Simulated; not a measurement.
# SrSi$_{2}$: one change and its effect

System: SrSi$_{2}$ (6 atoms in the cell).
Method of run 1: DFT, PBE, all-electron datasets made for the crystal, no spin polarisation.

The structure derives from an entry of the Crystallography Open Database. Text and figures count atoms from 1; the logs count them from 0 in places.

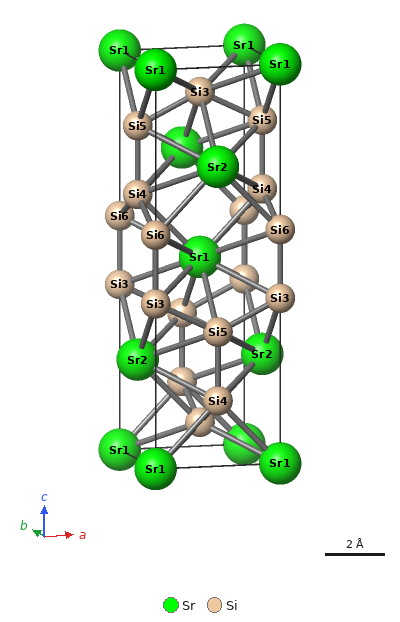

The input geometry (ball-and-stick view of the cell 2 times as large as that of the calculation, set on its symmetry axes, seen slightly off an axis; atoms are numbered from 1 in the order of the input).

## Input, run 1
```yaml
crystal:
  lattice:
    - [-2.219, 2.219, 6.915]
    - [2.219, -2.219, 6.915]
    - [2.219, 2.219, -6.915]
  atoms:
    - { symbol: Sr, position: [0.0, 0.0, 0.0] }
    - { symbol: Sr, position: [0.75, 0.25, 0.5] }
    - { symbol: Si, position: [0.414, 0.414, 0.0] }
    - { symbol: Si, position: [0.164, 0.664, 0.5] }
    - { symbol: Si, position: [0.336, 0.836, 0.5] }
    - { symbol: Si, position: [0.586, 0.586, 0.0] }
kpoints:
  mp_grid: { grid: [11, 11, 11] }
  band_path:
    path:
      - [0.0, 0.0, 0.0]
      - [0.0, 0.0, 0.5]
      - [0.25, 0.25, 0.25]
      - [0.0, 0.5, 0.0]
      - [0.0, 0.0, 0.0]
      - [0.5, 0.5, -0.5]
      - [0.2757436572, 0.7242563428, -0.2757436572]
      - [-0.2757436572, 0.2757436572, 0.2757436572]
      - [0.0, 0.0, 0.0]
    npoints: 8
scf:
  occupations: { method: tetrahedron }
hamiltonian:
  xc: pbe
  pseudopotentials: { kind: all_electron, datasets: crystal }
output:
  forces: true
  stress: true
  eigenvalues: true
  efg: { contact_densities: true }
```

Command:
```bash
dft run input.yaml --threads 2 --pin off --max-ram 6144MiB --backend cpu --events-out ev --progress --plain --runs-dir out
```

Hardware: 2 threads of Arm Neoverse V2, 24 GiB of memory available, shared host.

## Output, shortened to warnings, some set-up lines, iterations and results (run 1)
```
Warning: output.forces, output.stress, relax.cell or npt_langevin: where a Kohn–Sham band that disperses or a degenerate level is filled in part under the method tetrahedron, the forces or the stress that this run publishes need not agree with its energy (scf.occupations.method in the input reference, under Limitations); prefer a smearing scheme for the forces or the stress
Basis set: ecut = 220 eV, 1005 PW (Γ), FFT grids on a1+a3, a2+a3, a3, exchange–correlation on 48×48×80 points (8 copies of the dense FFT grid, shifted against one another)
Symmetry: 16 space group operations
k-points: 126 of 1331
Initial density: superposition of atomic densities (neutral atoms: chi_scale 0, normalization atom)
[...]
SCF iter   1: F=—  HF=-204609.525214 eV  |F-HF|=—  |Δ(HF+E_count)|=         —  Δρ=2.20e-2  dr2=7.39e-1  ethr=1.85e-3  ⟨swp⟩=4.9  Hψ=19920  notcnv=0
SCF iter   2: F=—  HF=-204609.486782 eV  |F-HF|=—  |Δ(HF+E_count)|=   3.84e-2  Δρ=1.38e-2  dr2=3.14e-1  ethr=1.85e-3  ⟨swp⟩=2.0  Hψ=6679  notcnv=0
SCF iter   3: F=—  HF=-204609.473473 eV  |F-HF|=—  |Δ(HF+E_count)|=   1.33e-2  Δρ=2.98e-3  dr2=1.63e-2  ethr=4.57e-5  ⟨swp⟩=2.9  Hψ=15368  notcnv=0  defer=11
SCF iter   4: F=—  HF=-204609.473652 eV  |F-HF|=—  |Δ(HF+E_count)|=   1.79e-4  Δρ=1.53e-3  dr2=4.50e-3  ethr=4.53e-5  ⟨swp⟩=2.6  Hψ=6782  notcnv=0  defer=7
SCF iter   5: F=—  HF=-204609.473861 eV  |F-HF|=—  |Δ(HF+E_count)|=   2.09e-4  Δρ=1.86e-4  dr2=4.51e-5  ethr=1.25e-5  ⟨swp⟩=3.8  Hψ=9070  notcnv=0  defer=4
SCF iter   6: F=—  HF=-204609.473894 eV  |F-HF|=—  |Δ(HF+E_count)|=   3.30e-5  Δρ=4.59e-5  dr2=3.61e-6  ethr=1.25e-7  ⟨swp⟩=4.1  Hψ=8331  notcnv=0  defer=18
SCF iter   7: F=—  HF=-204609.473895 eV  |F-HF|=—  |Δ(HF+E_count)|=   6.85e-7  Δρ=1.58e-5  dr2=4.38e-7  ethr=1.00e-8  ⟨swp⟩=4.3  Hψ=8102  notcnv=0  defer=12
SCF iter   8: F=-204609.473895 eV  HF=-204609.473895 eV  |F-HF|=8.64e-9  |Δ(HF+E_count)|=   2.36e-7  Δρ=3.86e-6  dr2=3.34e-8  ethr=1.22e-9  ⟨swp⟩=4.0  Hψ=7958  notcnv=0  …
SCF 1 converged in 8 iterations: F = -204609.473891 eV  dr2 = 3.34e-8
  Residual-converged pass: ⟨swp⟩=3.6  Hψ=7537  notcnv=0  max |occ|·‖R‖ = 6.6e-6 eV (tolerance 6.7e-6 eV)  dr2=3.47e-8  dr2_onsite=3.04e-9  max |Δocc| = 8.5e-10
NSCF: frozen V_eff on 65 k-points
SCF converged after 8 iterations
Stability not checked: this state was not tested for a lower state beside it, because cold or Methfessel-Paxton smearing, or corrected tetrahedra, fill the levels in a way that the test cannot read (fill_not_monotonic; see scf.lower_state_search)
Free energy (F): -204609.473891 eV
Harris-Foulkes:  -204609.473891 eV  (|F-HF|=8.64e-9)
Internal energy: -204609.473891 eV  (E = F + TS)
E sigma→0 (E₀):  -204609.473891 eV
Past the cutoff: the bands carry plane waves up to 1.75 times it, of which those up to 1.5 times it add -0.000121 eV an atom, each by itself; the spheres take 0.000056 eV an atom off the energy for waves past 1.75 times it
By the cutoff:   a pressure is off by up to 0.004 GPa (1.2 times the spheres' own share and the shells' term, over an atom's volume, and 0.004 GPa: a bound that held against runs at twice the plane waves)
Past the cutoffs: a stress includes 0.0012 GPa for waves and charges beyond them, in addition to the slope of what the spheres take
In the spheres:  the bands' charges fall short by 1.3e-6 e at most (sound up to 1e-3)
Fermi energy:    9.698104 eV
--- Per-component energies (eV) ---
  E_band       = -82.263973
  E_kinetic    = 491.832704
  E_local      = -758.021900  (includes V_loc(G=0)·N_el)
  E_nonlocal   = 87.787447
  E_hartree    = 367.539882
  E_xc         = -322.763532
  E_vxc        = -412.843685  (∫ρ·V_xc dr)
  E_paw        = -205287.642512  (= ΣΔE_a)
  E_vpaw       = -2807.559417  (= ΣTr[D̂ρ^β])
  E_ewald      = -1769.671778
  E_smearing   = -0.000000  (= −TS)
  E_closure    = 2581.465798  (closes the sum)
  Σ components = -204609.473891   (vs F -204609.473891, Δ=0.00e0)
  The terms above E_closure are by the made datasets' own strengths, without shells solved beside the bands.
--- Forces (eV/Å), atoms counted from 1 ---
  atom   1  Sr     0.00000000     0.00000000     0.00000000
  atom   2  Sr     0.00000000     0.00000000     0.00000000
  atom   3  Si     0.00000000     0.00000000     0.39727954
  atom   4  Si    -0.00000000     0.00000000     0.39727954
  atom   5  Si     0.00000000     0.00000000    -0.39727954
  atom   6  Si    -0.00000000     0.00000000    -0.39727954
  max |Σ_I F_I| component: 1.67e-16 eV/Å
--- Stress (GPa, compression-positive) ---
        0.890159       0.000000       0.000000
        0.000000       0.890159       0.000000
        0.000000       0.000000      -0.608208
  P = ⅓ Tr σ = 0.3907 GPa (3.907 kbar)
[...]
```

The input of run 2 differs as follows (lines with − go, lines with + come):
```diff
-  occupations: { method: tetrahedron }
+  occupations: { method: fermi_dirac, width: 0.08 }
```

What does this change do to the results?

The energy of run 2 (smearing taken to zero) is 0.38 meV per atom higher, which measures how much it depends on this numerical setting. The largest force goes from 0.397 to 0.369 eV/Å. The number of SCF iterations is the same.

## Output, shortened to warnings, some set-up lines, iterations and results (run 2)
```
Basis set: ecut = 220 eV, 1005 PW (Γ), FFT grids on a1+a3, a2+a3, a3, exchange–correlation on 48×48×80 points (8 copies of the dense FFT grid, shifted against one another)
Symmetry: 16 space group operations
k-points: 126 of 1331
Initial density: superposition of atomic densities (neutral atoms: chi_scale 0, normalization atom)
[...]
SCF iter   1: F=—  HF=-204609.544780 eV  |F-HF|=—  |Δ(HF+E_count)|=         —  Δρ=2.20e-2  dr2=7.46e-1  ethr=1.85e-3  ⟨swp⟩=5.5  Hψ=21309  notcnv=0
SCF iter   2: F=—  HF=-204609.505199 eV  |F-HF|=—  |Δ(HF+E_count)|=   3.96e-2  Δρ=1.39e-2  dr2=3.19e-1  ethr=1.85e-3  ⟨swp⟩=2.1  Hψ=6560  notcnv=0  defer=1
SCF iter   3: F=—  HF=-204609.491634 eV  |F-HF|=—  |Δ(HF+E_count)|=   1.36e-2  Δρ=2.98e-3  dr2=1.63e-2  ethr=4.50e-5  ⟨swp⟩=2.2  Hψ=14968  notcnv=0  defer=1
SCF iter   4: F=—  HF=-204609.491943 eV  |F-HF|=—  |Δ(HF+E_count)|=   3.09e-4  Δρ=1.53e-3  dr2=4.57e-3  ethr=4.50e-5  ⟨swp⟩=2.0  Hψ=5640  notcnv=0  defer=2
SCF iter   5: F=—  HF=-204609.492265 eV  |F-HF|=—  |Δ(HF+E_count)|=   3.22e-4  Δρ=1.89e-4  dr2=4.49e-5  ethr=1.27e-5  ⟨swp⟩=3.1  Hψ=7933  notcnv=0  defer=6
SCF iter   6: F=—  HF=-204609.492298 eV  |F-HF|=—  |Δ(HF+E_count)|=   3.37e-5  Δρ=4.73e-5  dr2=3.82e-6  ethr=1.25e-7  ⟨swp⟩=3.1  Hψ=6803  notcnv=0
SCF iter   7: F=—  HF=-204609.492300 eV  |F-HF|=—  |Δ(HF+E_count)|=   1.33e-6  Δρ=1.68e-5  dr2=5.27e-7  ethr=1.06e-8  ⟨swp⟩=2.8  Hψ=5907  notcnv=0
SCF iter   8: F=-204609.492300 eV  HF=-204609.492300 eV  |F-HF|=1.21e-8  |Δ(HF+E_count)|=   2.62e-7  Δρ=3.88e-6  dr2=3.72e-8  ethr=1.46e-9  ⟨swp⟩=3.0  Hψ=6385  notcnv=0
SCF 1 converged in 8 iterations: F = -204609.492296 eV  dr2 = 3.72e-8
  Residual-converged pass: ⟨swp⟩=3.9  Hψ=7584  notcnv=0  max |occ|·‖R‖ = 6.6e-6 eV (tolerance 6.7e-6 eV)  dr2=3.89e-8  dr2_onsite=2.79e-9  max |Δocc| = 3.8e-8
NSCF: frozen V_eff on 65 k-points
SCF converged after 8 iterations
Free energy (F): -204609.492296 eV
Harris-Foulkes:  -204609.492296 eV  (|F-HF|=1.21e-8)
Internal energy: -204609.450882 eV  (E = F + TS)
E sigma→0 (E₀):  -204609.471589 eV
Entropy (-TS):   -0.041414 eV (-6.902 meV/atom)
Past the cutoff: the bands carry plane waves up to 1.75 times it, of which those up to 1.5 times it add -0.000121 eV an atom, each by itself; the spheres take 0.000056 eV an atom off the energy for waves past 1.75 times it
By the cutoff:   a pressure is off by up to 0.004 GPa (1.2 times the spheres' own share and the shells' term, over an atom's volume, and 0.004 GPa: a bound that held against runs at twice the plane waves)
Past the cutoffs: a stress includes 0.0012 GPa for waves and charges beyond them, in addition to the slope of what the spheres take
In the spheres:  the bands' charges fall short by 1.6e-6 e at most (sound up to 1e-3)
Fermi energy:    9.700861 eV
--- Per-component energies (eV) ---
  E_band       = -82.229547
  E_kinetic    = 491.883689
  E_local      = -758.058473  (includes V_loc(G=0)·N_el)
  E_nonlocal   = 87.804380
  E_hartree    = 367.554387
  E_xc         = -322.784488
  E_vxc        = -412.870055  (∫ρ·V_xc dr)
  E_paw        = -205287.805975  (= ΣΔE_a)
  E_vpaw       = -2807.720365  (= ΣTr[D̂ρ^β])
  E_ewald      = -1769.671778
  E_smearing   = -0.041414  (= −TS)
  E_closure    = 2581.627376  (closes the sum)
  Σ components = -204609.492296   (vs F -204609.492296, Δ=0.00e0)
  The terms above E_closure are by the made datasets' own strengths, without shells solved beside the bands.
--- Forces (eV/Å), atoms counted from 1 ---
  atom   1  Sr     0.00000000     0.00000000     0.00000000
  atom   2  Sr     0.00000000     0.00000000     0.00000000
  atom   3  Si     0.00000000     0.00000000     0.36886145
  atom   4  Si     0.00000000    -0.00000000     0.36886145
  atom   5  Si     0.00000000     0.00000000    -0.36886145
  atom   6  Si     0.00000000    -0.00000000    -0.36886145
  max |Σ_I F_I| component: 1.67e-16 eV/Å
--- Stress (GPa, compression-positive) ---
        0.976929       0.000000       0.000000
        0.000000       0.976929       0.000000
        0.000000       0.000000      -0.549853
  P = ⅓ Tr σ = 0.4680 GPa (4.680 kbar)
--- PAW observables at the nuclei: V_zz in 10²¹ V/m², potentials from the cell's mean, atoms counted from 1 ---
  atom   1  Sr V_zz =    -0.903543   η = 0.0000   by run symmetry: allowed
            electrostatic potential = -5509.017160 V   contact ρ = 401136.336208 e/Å³
[...]
```

## The two runs side by side

```csv
quantity,run 1,run 2
outcome,converged,converged
free energy per atom (eV),−34101.5790,−34101.5820
"energy per atom, smearing taken to zero (eV)",−34101.5790,−34101.5786
pressure (GPa),0.39,0.47
largest force (eV/Å),0.397,0.369
SCF iterations,8,8
irreducible k-points,126,126
plane waves at Γ,1005,1005
wall time (shared host),27 s,28 s
```

For run 1: Warnings: the field gradients leave out spin–orbit coupling; forces and stress from tetrahedron occupations may miss the slope of the energy. For run 2: Warnings: the field gradients leave out spin–orbit coupling.
